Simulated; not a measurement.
# Run report: CuO, single-point calculation (part 3 of 3)

CuO (C2/c, 4 atoms in the cell); DFT PBE+U, scalar-relativistic, plane waves, PAW, Ueff = 4 eV on Cu d, spin-polarised; cutoff 420 eV, 5×5×3 k-mesh, Gaussian smearing of 0.05 eV, collinear spins. The structure derives from an entry of the Crystallography Open Database.

Geometry of the input (Å; fractional positions):
```
2.3418  -1.7113  0.0000
2.3418  1.7113  0.0000
-0.8500  0.0000  5.0579
Cu 0.0000  0.5000  0.0000
Cu 0.5000  -0.0000  0.5000
O  0.5816  0.4184  0.2500
O  0.4184  0.5816  0.7500
```

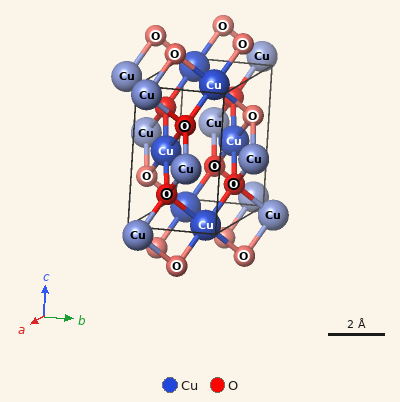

The input geometry (ball-and-stick view of the cell 2 times as large as that of the calculation, set on its symmetry axes, seen slightly off an axis; neighbours outside the cell are drawn fainter).

### Output, continued
```
SCF iter  65: F=—  HF=-14380.620796 eV  |F-HF|=—  |Δ(HF+E_count)|=   8.05e-4  Δρ=3.08e-3 (↑2.38e-3 ↓3.08e-3)  dr2=5.46e-4  dr2_m=2.64e-3  M=0.842 μB ∫|m|=0.867 μB  β_m=0.01  ethr=1.02e-8  ⟨swp⟩=2.1  Hψ=2776  notcnv=0  defer=86
SCF iter  66: F=—  HF=-14380.622008 eV  |F-HF|=—  |Δ(HF+E_count)|=   1.21e-3  Δρ=3.59e-3 (↑2.73e-3 ↓3.59e-3)  dr2=8.74e-4  dr2_m=3.52e-3  M=0.883 μB ∫|m|=0.908 μB  β_m=0.03  ethr=1.02e-8  ⟨swp⟩=2.6  Hψ=2833  notcnv=0  defer=86
SCF iter  67: F=—  HF=-14380.627046 eV  |F-HF|=—  |Δ(HF+E_count)|=   5.04e-3  Δρ=4.42e-3 (↑3.43e-3 ↓4.42e-3)  dr2=2.43e-3  dr2_m=5.03e-3  M=1.004 μB ∫|m|=1.031 μB  β_m=0.05  ethr=1.02e-8  ⟨swp⟩=3.0  Hψ=3472  notcnv=0  defer=86
SCF iter  68: F=—  HF=-14380.621998 eV  |F-HF|=—  |Δ(HF+E_count)|=   5.05e-3  Δρ=3.55e-3 (↑2.72e-3 ↓3.55e-3)  dr2=8.42e-4  dr2_m=3.45e-3  M=0.883 μB ∫|m|=0.908 μB  β_m=0.00  ethr=1.02e-8  ⟨swp⟩=3.0  Hψ=3522  notcnv=0  defer=86
SCF iter  69: F=—  HF=-14380.625268 eV  |F-HF|=—  |Δ(HF+E_count)|=   3.27e-3  Δρ=4.27e-3 (↑3.31e-3 ↓4.27e-3)  dr2=1.69e-3  dr2_m=4.89e-3  M=0.964 μB ∫|m|=0.991 μB  β_m=0.01  ethr=1.02e-8  ⟨swp⟩=3.1  Hψ=3428  notcnv=0  defer=86
SCF iter  70: F=—  HF=-14380.632494 eV  |F-HF|=—  |Δ(HF+E_count)|=   7.23e-3  Δρ=4.59e-3 (↑4.50e-3 ↓4.59e-3)  dr2=5.53e-3  dr2_m=5.63e-3  M=1.128 μB ∫|m|=1.157 μB  β_m=0.00  ethr=1.02e-8  ⟨swp⟩=3.0  Hψ=3760  notcnv=0  defer=86
SCF iter  71: F=—  HF=-14380.626580 eV  |F-HF|=—  |Δ(HF+E_count)|=   5.91e-3  Δρ=4.79e-3 (↑3.95e-3 ↓4.79e-3)  dr2=3.57e-3  dr2_m=6.01e-3  M=0.998 μB ∫|m|=1.025 μB  ethr=1.02e-8  ⟨swp⟩=5.1  Hψ=7333  notcnv=0
Mixer restart at iter 71: flushing history
iteration 71: the SCF's residuals had fallen too slowly under its mixing. It goes on by minimising its free energy, and can end on another state than longer mixing would; under `scf.algorithm: density_mixing` no SCF does so, but by `scf.convergence.dm_fallback`
SCF iter  72: F=—  HF=-14380.703206 eV  |F-HF|=—  |Δ(HF+E_count)|=   7.66e-2  Δρ=7.63e-3 (↑7.63e-3 ↓5.72e-3)  dr2=3.64e-2  dr2_m=1.90e-3  M=1.839 μB ∫|m|=1.892 μB  ethr=1.02e-8  ⟨swp⟩=4.3  Hψ=10787  notcnv=0
SCF iter  73: F=—  HF=-14380.696831 eV  |F-HF|=—  |Δ(HF+E_count)|=   6.38e-3  Δρ=2.01e-3 (↑8.24e-4 ↓2.01e-3)  dr2=1.20e-3  dr2_m=3.77e-4  M=1.867 μB ∫|m|=1.930 μB  ethr=1.02e-8  ⟨swp⟩=4.0  Hψ=7168  notcnv=0
SCF iter  74: F=—  HF=-14380.696389 eV  |F-HF|=—  |Δ(HF+E_count)|=   4.41e-4  Δρ=4.54e-5 (↑3.94e-5 ↓4.54e-5)  dr2=1.42e-6  dr2_m=1.50e-7  M=1.867 μB ∫|m|=1.933 μB  ethr=1.02e-8  ⟨swp⟩=3.9  Hψ=5709  notcnv=0
SCF iter  75: F=—  HF=-14380.696389 eV  |F-HF|=—  |Δ(HF+E_count)|=   2.50e-7  Δρ=1.29e-5 (↑1.29e-5 ↓8.77e-6)  dr2=8.79e-8  dr2_m=2.93e-9  M=1.867 μB ∫|m|=1.932 μB  ethr=2.00e-10  ⟨swp⟩=3.7  Hψ=6001  notcnv=0
SCF iter  76: F=-14380.696389 eV  HF=-14380.696389 eV  |F-HF|=2.12e-9  |Δ(HF+E_count)|=   3.08e-8  Δρ=1.78e-6 (↑1.18e-6 ↓1.78e-6)  dr2=2.22e-9  dr2_m=1.03e-10  M=1.867 μB ∫|m|=1.932 μB  ethr=1.76e-10  ⟨swp⟩=2.0  Hψ=4576  notcnv=0
SCF iter  77: F=-14380.696389 eV  HF=-14380.696389 eV  |F-HF|=2.12e-9  |Δ(HF+E_count)|=  3.64e-12  Δρ=1.78e-6 (↑1.18e-6 ↓1.78e-6)  dr2=2.22e-9  dr2_m=1.03e-10  M=1.867 μB ∫|m|=1.932 μB  ethr=4.44e-12  ⟨swp⟩=1.0  Hψ=4469  notcnv=0
SCF 1 converged in 77 iterations: F = -14380.696389 eV  dr2 = 2.22e-9
  greatest PAW one-centre occupation: 1.000 electrons in one spin orbital (limit 2), on the Cu atom at site 1 (counted from 0), in its partial waves of l = 0
SCF converged after 77 iterations
Magnetization: 1.8670 μB (25.9335 up, 24.0665 down)
Absolute magnetization: 1.9118 μB (∫|ρ↑−ρ↓|, with the PAW one-centre terms)
Spin contamination: 0.0067 ħ² per cell (⟨S²⟩ above its minimum at these occupations)
Per-site moments (μB) at R_I (Å): [(0.5933103457869878, 0.8046942075175305), (0.5933103457869879, 0.8046942075175305), (0.31121500502741445, 0.8046942075175305), (0.3112150050274145, 0.8046942075175305)]
Free energy (F): -14380.696389 eV
Harris-Foulkes:  -14380.696389 eV  (|F-HF|=2.12e-9)
Internal energy: -14380.695792 eV  (E = F + TS)
E sigma→0 (E₀):  -14380.696091 eV
Entropy (-TS):   -0.000597 eV (-0.149 meV/atom)
Fermi energy:    11.886151 eV
--- Per-component energies (eV) ---
  E_band       = -892.014814
  E_kinetic    = 943.419304
  E_local      = -9657.713126  (includes V_loc(G=0)·N_el)
  E_nonlocal   = 877.553843
  E_hartree    = 4181.435215
  E_xc         = -323.874800
  E_vxc        = -415.773774  (∫ρ·V_xc dr)
  E_hubbard    = 1.308146  (on-site DFT+U / exact-exchange correction)
  E_vhub       = -34.895225  (the Hubbard potential's part of the band-sum identity)
  E_paw        = -3638.502092  (= ΣΔE_a)
  E_vpaw       = -967.481883  (= ΣTr[D̂ρ^β])
  E_aug_tail   = 0.005649  (compensation charges beyond the density's cutoff)
  E_ewald      = -6764.327933
  E_smearing   = -0.000597  (= −TS)
  E_closure    = 0.000000  (closes the sum)
  Σ components = -14380.696389   (vs F -14380.696389, Δ=0.00e0)
--- Forces (eV/Å), atoms counted from 1 ---
  atom   1  Cu     0.00000000     0.00000000    -0.00000000
  atom   2  Cu     0.00000000     0.00000000     0.00000000
  atom   3  O      0.00000000     0.08079222    -0.00000000
  atom   4  O     -0.00000000    -0.08079222     0.00000000
  max |Σ_I F_I| component: 1.26e-29 eV/Å
--- Stress (GPa, compression-positive) ---
        7.560881       0.000000       0.166448
        0.000000       8.666292       0.000000
        0.166452       0.000000       8.886138
  P = ⅓ Tr σ = 8.3711 GPa (83.711 kbar)
--- Band table (eV; the first three rows and the last of 48) ---
  k-point 0 ↑: bands = ["-100.9135", "-100.9129", "-58.6207", "-58.6172", "-58.5649", "-58.5601", "-57.6251", "-57.6247", "-7.8027", "-6.4318", "3.4654", "4.8758", "5.2552", "6.7216", "6.9049", "7.0446", "7.3322", "7.4980", "7.6763", "7.7967", "8.7857", "9.0702", "9.0900", "9.4911", "11.3868", "12.0149", "13.6231", "18.2309", "20.2545", "25.5386", "27.8542", "28.5641"]
  k-point 1 ↑: bands = ["-100.9130", "-100.9128", "-58.6198", "-58.6180", "-58.5638", "-58.5614", "-57.6250", "-57.6248", "-7.5064", "-6.8295", "4.3852", "5.0495", "5.2602", "6.1468", "6.7153", "6.7671", "7.3937", "7.4161", "7.5673", "7.6857", "8.5697", "8.6331", "9.5844", "9.7070", "11.2442", "11.6146", "14.9613", "16.9151", "22.2436", "25.3288", "26.3795", "26.9435"]
  k-point 2 ↑: bands = ["-100.9128", "-100.9127", "-58.6222", "-58.6183", "-58.5657", "-58.5615", "-57.6283", "-57.6248", "-7.5548", "-6.4131", "3.8573", "4.9538", "5.2915", "6.1650", "6.7874", "7.0529", "7.0934", "7.4251", "7.5861", "7.7601", "8.4603", "8.7721", "9.4287", "9.5080", "10.9651", "11.7219", "15.0982", "19.3479", "19.7329", "23.0376", "26.1304", "27.1939"]
  k-point 23 ↓: bands = ["-100.1145", "-100.1141", "-57.6037", "-57.6019", "-57.5859", "-57.5838", "-57.3236", "-57.3224", "-5.9262", "-5.6801", "5.1697", "5.7546", "6.0884", "6.3669", "6.8107", "7.2442", "7.8687", "8.0130", "8.2515", "8.5376", "9.2026", "9.3027", "9.6453", "10.0404", "12.1132", "13.2159", "17.4142", "18.5614", "20.7950", "21.9771", "23.8281", "25.6353"]
Occupation matrices written to [file]
--- Löwdin populations: 4 sites ---
  site symbol       q [e]    m [muB]
     0     Cu     17.9485     0.5278
     1     Cu     17.9485     0.5278
     2      O      6.9381     0.3997
     3      O      6.9381     0.3997
  spilling = 0.004534 (of n_electrons = 50.000000)
--- Occupation matrices: 2 shells (run DFT+U table (all-electron-ortho-atomic); ε = 7.16e-3) ---
  Cu0 d_3D: site group Ci (-1)
  Cu0 d_3D up     Tr n = 4.9609  λ = 0.981 0.985 0.998 0.998 0.999  [2× xy 0.37 Ag(1.00) | 3× z2 0.30 Ag(1.00)]
  Cu0 d_3D dn     Tr n = 4.4170  λ = 0.458 0.975 0.993 0.995 0.995  [xz 0.61 Ag(1.00) | xy 0.71 Ag(1.00) | 3× z2 0.30 Ag(1.00)]
  Cu1 d_3D: site group Ci (-1)
  Cu1 d_3D up     Tr n = 4.9609  λ = 0.981 0.985 0.998 0.998 0.999  [2× xy 0.37 Ag(1.00) | 3× z2 0.30 Ag(1.00)]
  Cu1 d_3D dn     Tr n = 4.4170  λ = 0.458 0.975 0.993 0.995 0.995  [xz 0.61 Ag(1.00) | xy 0.71 Ag(1.00) | 3× z2 0.30 Ag(1.00)]
  Tr n, λ and their labels are of the run-group-symmetrised matrices; stabiliser: 4 of 8 elements of G0×{1,Θ} (closed), max defect 3.9e-15 at τ = 1.5e-3
```

### Key numbers

```json
{"quantity": "outcome", "value": "converged"}
{"quantity": "space group (tolerance 0.01 Å)", "value": "C2/c (15)"}
{"quantity": "electrons treated", "value": "50"}
{"quantity": "free energy", "value": "−14380.6964 eV"}
{"quantity": "Fermi energy", "value": "11.886 eV"}
{"quantity": "gap on the k-point mesh", "value": "none (metallic)"}
{"quantity": "net moment of the cell", "value": "1.87 μB"}
{"quantity": "integrated absolute moment", "value": "1.91 μB"}
{"quantity": "pressure", "value": "8.37 GPa"}
{"quantity": "largest force (length of the vector)", "value": "0.081 eV/Å"}
{"quantity": "hardware", "value": "8 threads of Arm Neoverse V2, 24 GiB of memory available, shared host"}
{"quantity": "wall time", "value": "6.7 s (CPU time 45 s)"}
{"quantity": "peak memory", "value": "0.49 GiB"}
```

### Notes

Warnings of the run: no lower state was ruled out. The cell is under a pressure of 8.4 GPa at this level, so it is not at its volume of zero pressure.
